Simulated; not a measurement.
**Geometry relaxation, with input and output: Zr11S25 (charge +2) (part 3 of 3)**

The same run, continued: Zr11S25 (defect cell, 36 atoms in the cell, total charge +2); DFT PBE, scalar-relativistic, plane waves, PAW, no spin polarisation; cutoff 420 eV, 2×2×2 k-mesh, Gaussian smearing of 0.01 eV. The structure derives from a Materials Project entry. It belongs to a series of runs on one base structure; here: S on a Zr site (a), charge +2, atoms relaxed at the host's cell.

Output, continued
```
--- Relaxed structure (4 steps of the walk, 3 accepted, 0 SCFs on fresh bases) ---
  F+E_penalty+E_count = -68632.96676507 eV   max|allowed force component| = 4.225e-3 eV/Å
  atoms:
    - { symbol: S, position: [0.8566663650572907, 0.3573854488086308, 0.8569987717417964] }
    - { symbol: Zr, position: [0.5067592477266727, 1.0074777546701559, 0.5071104514744604] }
    - { symbol: Zr, position: [0.6524111269790916, 0.16708680411119428, 0.15948809255700544] }
    - { symbol: Zr, position: [0.1591087756952475, 0.15316437516039477, 0.6667332608526761] }
    - { symbol: Zr, position: [0.6663244450473242, 0.6598265411559837, 0.6527278328988148] }
    - { symbol: Zr, position: [0.3313263457329475, 0.33772988706188223, 0.34362967583140275] }
    - { symbol: Zr, position: [-0.0006311068195437499, -0.006258665107924323, -0.014121774883395208] }
    - { symbol: Zr, position: [0.8370635767260537, 0.8440145731052116, 0.33170755412350483] }
    - { symbol: Zr, position: [0.49306276447004804, 0.48621790859292585, -0.0003166564228136437] }
    - { symbol: Zr, position: [0.34324093315525095, 0.8320094308023522, 0.8373228702143498] }
    - { symbol: Zr, position: [0.985541355192322, 0.5000890240120109, 0.49339096913558644] }
    - { symbol: Zr, position: [0.17313852210580213, 0.6738018770323493, 0.17345281409683375] }
    - { symbol: S, position: [0.39825483423970465, 0.2407932624036981, 0.5813424024952472] }
    - { symbol: S, position: [0.07295199747697795, 0.9152927309398133, 0.23218357390405378] }
    - { symbol: S, position: [0.23604457412291274, 0.07159348254590592, 0.9037225526972685] }
    - { symbol: S, position: [0.7400691225725988, 0.08173190521470014, 0.3986113536232898] }
    - { symbol: S, position: [0.23185991989036323, 0.5736440741492475, 0.41492134300464234] }
    - { symbol: S, position: [0.9035113313408772, 0.25383033680526734, 0.05413615062745342] }
    - { symbol: S, position: [0.5809751462856216, 0.8989400560541672, 0.7404272892812086] }
    - { symbol: S, position: [0.4145802077575931, 0.7325611293170986, 0.07320892422881264] }
    - { symbol: S, position: [0.05380685330157159, 0.4042288317016283, 0.753479131268317] }
    - { symbol: S, position: [0.9033674744545287, 0.7367316483699681, 0.5713275231511067] }
    - { symbol: S, position: [0.57089595082913, 0.4041078413995018, 0.23637561569589954] }
    - { symbol: S, position: [0.7530921969847101, 0.5545329455385789, 0.903843990381097] }
    - { symbol: S, position: [0.7573645895257768, 0.43333634731365894, 0.5824727283943696] }
    - { symbol: S, position: [0.42260088553980857, 0.09709752157781276, 0.2718252040261692] }
    - { symbol: S, position: [0.5821991364207622, 0.25805305459848854, 0.9329743506880777] }
    - { symbol: S, position: [0.09433343650568898, 0.26215203217415367, 0.4287444837087675] }
    - { symbol: S, position: [0.5964173589512621, 0.7722147752399384, 0.42290189528311384] }
    - { symbol: S, position: [0.25573347153477266, 0.4312368130528137, 0.10487081095591433] }
    - { symbol: S, position: [0.9326600450662703, 0.08289613926692552, 0.7576779683902909] }
    - { symbol: S, position: [0.7614488790106266, 0.9291121025623871, 0.09470921006572541] }
    - { symbol: S, position: [0.4283766983259044, 0.5949896884125133, 0.7617498902313646] }
    - { symbol: S, position: [0.2714698134781778, 0.9233216204731138, 0.5967067783191438] }
    - { symbol: S, position: [0.9305301074380632, 0.6052422326511167, 0.25609956834712255] }
    - { symbol: S, position: [0.10447210997778594, 0.7564309612323323, 0.9308913296113244] }
```

Trajectory as extended XYZ (Å, eV, eV/Å), 4 frames, from step=1 to step=4
```
36
Lattice="-7.3704 0.0000 -6.7579 3.6852 6.3830 -6.7579 3.6852 -6.3830 -6.7579" Properties=species:S:1:pos:R:3:forces:R:3 step=1 energy=-68632.94643
S    -1.8401   -3.1850  -13.9958    0.1844   0.0532   0.1389
Zr    1.8468    3.1931  -13.6798    0.0084   0.0000   0.0236
Zr   -3.5969    0.0408   -6.6018   -0.0384   0.0713  -0.0378
Zr    1.8378   -3.2823   -6.6029   -0.0544   0.0749  -0.1535
Zr   -0.0732    0.0556  -13.3596   -0.0693  -0.1385  -0.0086
Zr    0.0656   -0.0341   -6.8567    0.0187  -0.0283   0.0212
Zr   -0.0807    0.0419    0.1552    0.0354   0.0050  -0.0888
Zr   -1.8391    3.2651  -13.6125    0.0080   0.0306   0.0192
Zr   -1.8325    3.1002   -6.6022   -0.0383   0.0561  -0.0977
Zr    3.6273   -0.0347  -13.6134   -0.0392   0.0005   0.0137
Zr   -3.6059    0.0551  -13.3612    0.0560  -0.0877   0.0276
Zr    1.8456    3.1928   -6.9224   -0.0108  -0.0017   0.0715
S     0.0982   -2.1757   -8.2547   -0.0218   0.0093   0.0029
S     3.6921    4.3645   -8.2543    0.0014   0.0063  -0.0011
S     1.8592   -5.3100   -8.1887   -0.0184  -0.0105   0.0184
S    -3.6859   -2.0185   -8.2531   -0.0026   0.0101   0.0181
S     1.9366    1.0086   -8.2560    0.0064   0.0013   0.0018
S    -5.5275    1.2930   -8.1675   -0.0035  -0.1794  -0.0752
S     1.7561    1.0079  -15.0118   -0.0202  -0.0046   0.0268
S    -0.0908    4.2073   -8.2553    0.0154   0.0005  -0.0071
S     3.8868   -2.2216   -8.1588   -0.1643   0.0341  -0.1544
S    -1.8391    1.0518  -14.9454    0.0166  -0.0057   0.0468
S    -1.8537    1.0731   -8.1876    0.0115  -0.0271   0.0258
S    -0.1662   -2.2459  -14.9509   -0.0549   0.0901   0.1139
S    -1.8504   -0.9455  -11.9578    0.0948   0.0945  -0.1378
S    -1.7487   -1.1221   -5.3502    0.0137  -0.0052  -0.0182
S     0.1298   -4.3115  -11.9707   -0.1012  -0.0684   0.0580
S     1.8437   -1.0608   -5.3111   -0.0162   0.0229   0.0159
S     0.0113    2.2378  -12.1082   -0.0105  -0.0052  -0.0179
S     0.0999    2.0821   -5.3509    0.0511  -0.0255  -0.0357
S    -3.8020   -4.3079  -11.9973    0.1761  -0.0270   0.2320
S    -1.8401    5.3194  -12.0674    0.0006   0.0036   0.0101
S     1.8474   -1.0618  -12.0688   -0.0034   0.0241   0.0167
S     3.5917    2.0813  -12.1086   -0.0226  -0.0117  -0.0139
S    -3.6901    2.2370  -12.1083    0.0054   0.0418  -0.0317
S     5.4416   -1.1231  -12.1094   -0.0149  -0.0043  -0.0264
36
Lattice="-7.3704 0.0000 -6.7579 3.6852 6.3830 -6.7579 3.6852 -6.3830 -6.7579" Properties=species:S:1:pos:R:3:forces:R:3 step=2 energy=-68632.94137 accepted=F
S    -1.8605   -3.1948  -14.0140    0.0639   0.0597   0.1024
Zr    1.8486    3.1935  -13.6778    0.0097   0.0320   0.0665
Zr   -3.6185    0.0606   -6.6074    0.0690  -0.0615  -0.0065
Zr    1.8681   -3.2846   -6.5958   -0.1283   0.0225  -0.0164
Zr   -0.0579    0.0360  -13.3727   -0.0826   0.0686  -0.0132
Zr    0.0775   -0.0472   -6.8528   -0.0531   0.0339   0.0121
Zr   -0.0686    0.0677    0.1603   -0.0369  -0.0902  -0.0045
Zr   -1.8313    3.2821  -13.6067   -0.0129  -0.0717   0.0113
Zr   -1.8697    3.1030   -6.6064    0.1156  -0.0115  -0.0311
Zr    3.6112   -0.0369  -13.6089    0.0906   0.0101   0.0151
Zr   -3.5878    0.0263  -13.3656   -0.0080   0.1017  -0.0313
Zr    1.8468    3.1964   -6.9137   -0.0049  -0.0058   0.0537
S     0.1085   -2.1876   -8.2464    0.0191   0.0282  -0.0029
S     3.6929    4.3807   -8.2408    0.0200  -0.0151  -0.0244
S     1.8497   -5.3141   -8.1762    0.0653   0.0515   0.0042
S    -3.6801   -2.0042   -8.2465   -0.0428  -0.0334  -0.0267
S     1.9505    1.0063   -8.2427   -0.0184  -0.0151  -0.0385
S    -5.5400    1.2781   -8.1953    0.0428  -0.0726  -0.0269
S     1.7512    1.0113  -15.0134    0.0512  -0.0256  -0.0304
S    -0.0980    4.2011   -8.2451   -0.0197   0.0168  -0.0180
S     3.8659   -2.2425   -8.2104   -0.0753   0.0764   0.0530
S    -1.8249    1.0578  -14.9278   -0.0627  -0.0011  -0.0910
S    -1.8479    1.0617   -8.1754   -0.0524   0.0746  -0.0379
S    -0.1944   -2.2184  -14.9391    0.1023  -0.0841  -0.0742
S    -1.8163   -0.9564  -11.9835   -0.0957  -0.0444   0.0632
S    -1.7624   -1.1112   -5.3654    0.0503  -0.0456   0.0524
S     0.0813   -4.3058  -11.9625    0.0326   0.0109  -0.0573
S     1.8547   -1.0625   -5.3003    0.0188  -0.0163  -0.0156
S     0.0122    2.2210  -12.1212    0.0219   0.1144   0.0567
S     0.0863    2.0813   -5.3741    0.0243   0.0122   0.0644
S    -3.7624   -4.3001  -11.9446   -0.0632  -0.0219  -0.1182
S    -1.8422    5.3330  -12.0546    0.0092  -0.0285  -0.0099
S     1.8440   -1.0666  -12.0535    0.0316  -0.0194  -0.0155
S     3.6018    2.0845  -12.1169   -0.0340  -0.0043   0.0361
S    -3.6787    2.2262  -12.1281   -0.0206   0.0156   0.0522
S     5.4449   -1.1079  -12.1207   -0.0270  -0.0609   0.0459
36
Lattice="-7.3704 0.0000 -6.7579 3.6852 6.3830 -6.7579 3.6852 -6.3830 -6.7579" Properties=species:S:1:pos:R:3:forces:R:3 step=3 energy=-68632.96622
S    -1.8391   -3.1900  -13.9951   -0.0010  -0.0048  -0.0051
Zr    1.8468    3.1939  -13.6633   -0.0062   0.0006   0.0139
Zr   -3.6059    0.0480   -6.6152   -0.0001  -0.0038   0.0047
Zr    1.8492   -3.2790   -6.6150   -0.0009   0.0019   0.0064
Zr   -0.0724    0.0467  -13.3717   -0.0008   0.0053  -0.0036
Zr    0.0685   -0.0370   -6.8468    0.0019  -0.0063   0.0032
Zr   -0.0715    0.0475    0.1395    0.0053   0.0061   0.0136
Zr   -1.8376    3.2689  -13.6059    0.0070   0.0123   0.0082
Zr   -1.8435    3.1055   -6.6137    0.0075   0.0007   0.0009
Zr    3.6230   -0.0343  -13.6011   -0.0046   0.0020   0.0024
Zr   -3.6014    0.0432  -13.3726   -0.0134   0.0061  -0.0083
Zr    1.8455    3.1925   -6.8969    0.0052   0.0058  -0.0042
S     0.0938   -2.1751   -8.2474    0.0099   0.0057  -0.0099
S     3.6900    4.3607   -8.2500   -0.0004  -0.0069  -0.0017
S     1.8538   -5.3116   -8.1863   -0.0007   0.0020  -0.0079
S    -3.6847   -2.0214   -8.2485    0.0005  -0.0018  -0.0041
S     1.9343    1.0135   -8.2498    0.0034  -0.0024   0.0075
S    -5.5247    1.2703   -8.1847    0.0041   0.0397  -0.0034
S     1.7599    1.0116  -15.0061   -0.0004  -0.0029   0.0047
S    -0.0865    4.2086   -8.2472   -0.0036  -0.0022   0.0022
S     3.8675   -2.2291   -8.1848    0.0271  -0.0079  -0.0005
S    -1.8372    1.0565  -14.9446   -0.0005  -0.0113  -0.0049
S    -1.8490    1.0708   -8.1860    0.0025   0.0075  -0.0023
S    -0.1736   -2.2289  -14.9405   -0.0237  -0.0120  -0.0055
S    -1.8377   -0.9414  -11.9778    0.0005  -0.0267   0.0028
S    -1.7550   -1.1150   -5.3505    0.0060  -0.0061  -0.0007
S     0.1010   -4.3099  -11.9802   -0.0089   0.0040  -0.0016
S     1.8496   -1.0624   -5.3080    0.0048  -0.0025   0.0024
S     0.0079    2.2319  -12.1078    0.0050   0.0014  -0.0041
S     0.0935    2.0819   -5.3520   -0.0112   0.0027   0.0037
S    -3.7792   -4.3122  -11.9813    0.0045   0.0116  -0.0062
S    -1.8404    5.3241  -12.0658    0.0016   0.0009   0.0012
S     1.8443   -1.0629  -12.0625   -0.0037  -0.0065  -0.0005
S     3.6003    2.0856  -12.1075   -0.0054  -0.0047   0.0006
S    -3.6835    2.2305  -12.1103   -0.0044  -0.0035   0.0004
S     5.4485   -1.1144  -12.1086   -0.0066  -0.0042  -0.0040
36
Lattice="-7.3704 0.0000 -6.7579 3.6852 6.3830 -6.7579 3.6852 -6.3830 -6.7579" Properties=species:S:1:pos:R:3:forces:R:3 step=4 energy=-68632.96677
S    -1.8387   -3.1890  -13.9960    0.0011  -0.0004  -0.0028
Zr    1.8465    3.1938  -13.6601    0.0003  -0.0006  -0.0020
Zr   -3.6050    0.0485   -6.6159   -0.0021   0.0022  -0.0025
Zr    1.8488   -3.2781   -6.6160   -0.0009  -0.0005  -0.0017
Zr   -0.0741    0.0453  -13.3731   -0.0029  -0.0027  -0.0027
Zr    0.0689   -0.0377   -6.8436   -0.0005   0.0001  -0.0018
Zr   -0.0705    0.0502    0.1420    0.0012   0.0011  -0.0020
Zr   -1.8367    3.2700  -13.6022    0.0004  -0.0008  -0.0015
Zr   -1.8434    3.1055   -6.6157    0.0011   0.0010  -0.0019
Zr    3.6220   -0.0339  -13.6008   -0.0003   0.0005  -0.0012
Zr   -3.6027    0.0428  -13.3740    0.0012  -0.0008  -0.0019
Zr    1.8462    3.1937   -6.8957    0.0011   0.0006  -0.0018
S     0.0944   -2.1737   -8.2473   -0.0010   0.0005   0.0001
S     3.6910    4.3603   -8.2475   -0.0002  -0.0007   0.0011
S     1.8545   -5.3115   -8.1863   -0.0016  -0.0010  -0.0004
S    -3.6845   -2.0226   -8.2474   -0.0003  -0.0011   0.0001
S     1.9342    1.0131   -8.2475   -0.0008   0.0002   0.0013
S    -5.5243    1.2746   -8.1871    0.0007   0.0004   0.0033
S     1.7594    1.0118  -15.0049    0.0009   0.0005   0.0014
S    -0.0862    4.2086   -8.2470    0.0006  -0.0007   0.0010
S     3.8698   -2.2293   -8.1873    0.0000   0.0001   0.0033
S    -1.8377    1.0558  -14.9446   -0.0004   0.0034   0.0015
S    -1.8474    1.0706   -8.1864    0.0007  -0.0009  -0.0003
S    -0.1762   -2.2296  -14.9449   -0.0015  -0.0003   0.0042
S    -1.8386   -0.9519  -11.9829    0.0020  -0.0025  -0.0021
S    -1.7552   -1.1153   -5.3490    0.0017  -0.0001   0.0013
S     0.0981   -4.3080  -11.9833   -0.0032  -0.0002  -0.0007
S     1.8508   -1.0634   -5.3065    0.0010  -0.0003   0.0013
S     0.0084    2.2297  -12.1070    0.0001   0.0008   0.0013
S     0.0908    2.0832   -5.3512    0.0000   0.0007   0.0018
S    -3.7764   -4.3071  -11.9834    0.0036   0.0009  -0.0003
S    -1.8392    5.3260  -12.0647   -0.0001   0.0006   0.0016
S     1.8426   -1.0644  -12.0636    0.0000   0.0000   0.0003
S     3.6008    2.0848  -12.1068   -0.0001  -0.0004   0.0006
S    -3.6842    2.2286  -12.1093   -0.0007   0.0008   0.0009
S     5.4481   -1.1136  -12.1088   -0.0010  -0.0004   0.0012
```

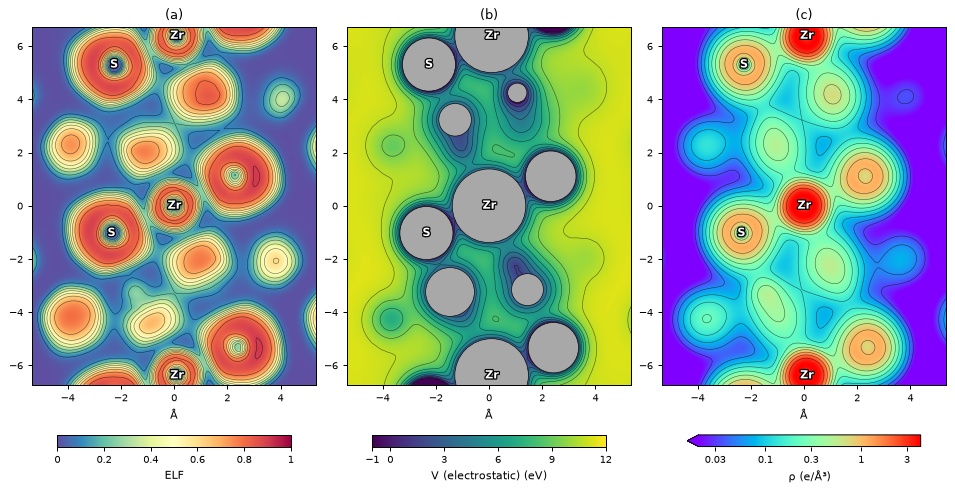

*(a) electron localisation function; (b) electrostatic potential (local pseudopotential plus Hartree) felt by an electron; (c) valence charge density (pseudo) on the (011) plane of the calculation cell. Grey discs, where drawn, cover atomic cores.*

Atoms in the plane: Zr and S. Zr–S (2.57 Å): the density is about 0.44 e/Å³ at the midpoint; the ELF is about 0.40 at the midpoint; a polar contact without a shared pair, in a metal. Away from the nuclei the density in this plane falls to 0.003 e/Å³ at its lowest. The strong features right at Zr lie inside the PAW spheres (semicore, d or f shells) and say nothing about bonding. Outside the cores the potential energy rises away from the atoms and is highest about 2.2 Å from the nearest atoms; outside the discs it spans about 12 eV, and its zero is arbitrary. The plotted fields are those of the smooth pseudo-waves, so they aren't physical inside the PAW spheres.

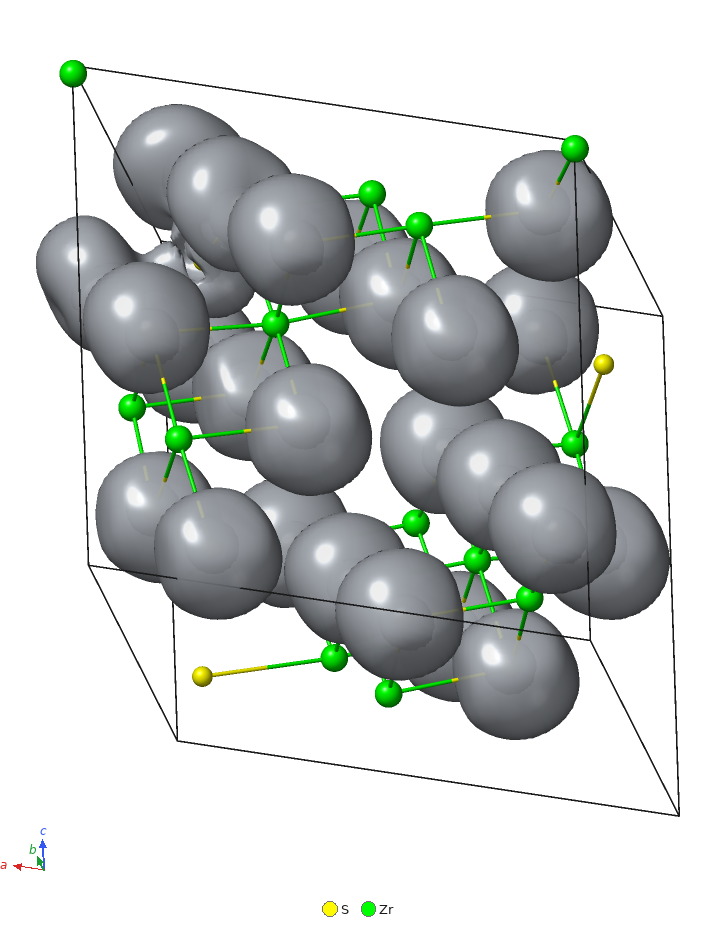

*Isosurface of the ELF at 0.7 (grey), seen at an oblique angle. Core shells and regions of very low density are left out. Sticks mark near contacts. The outline is the calculation cell.*

Along the contacts the grid gives the following. Zr–S (2.46 Å): the ELF is about 0.40 at the midpoint (a polar contact without a shared pair, in a metal).

Key numbers

```json
{"quantity": "outcome", "value": "converged"}
{"quantity": "electrons treated", "value": "280"}
{"quantity": "free energy", "value": "−68632.9668 eV"}
{"quantity": "Fermi energy", "value": "4.491 eV"}
{"quantity": "gap on the k-point mesh", "value": "none (metallic)"}
{"quantity": "final volume", "value": "953.78 Å³"}
{"quantity": "largest force (length of the vector) at the end", "value": "0.005 eV/Å"}
{"quantity": "wall time", "value": "5 min (CPU time 18 min)"}
{"quantity": "peak memory", "value": "3.1 GiB"}
```

The cell is charged and computed with a neutralising background, so its energy and pressure depend on the cell and aren't those of a real crystal.

Hardware: 4 threads of Intel Xeon at 2.5 GHz (Skylake/Cascade Lake). The machine was shared, and the program was a development build.
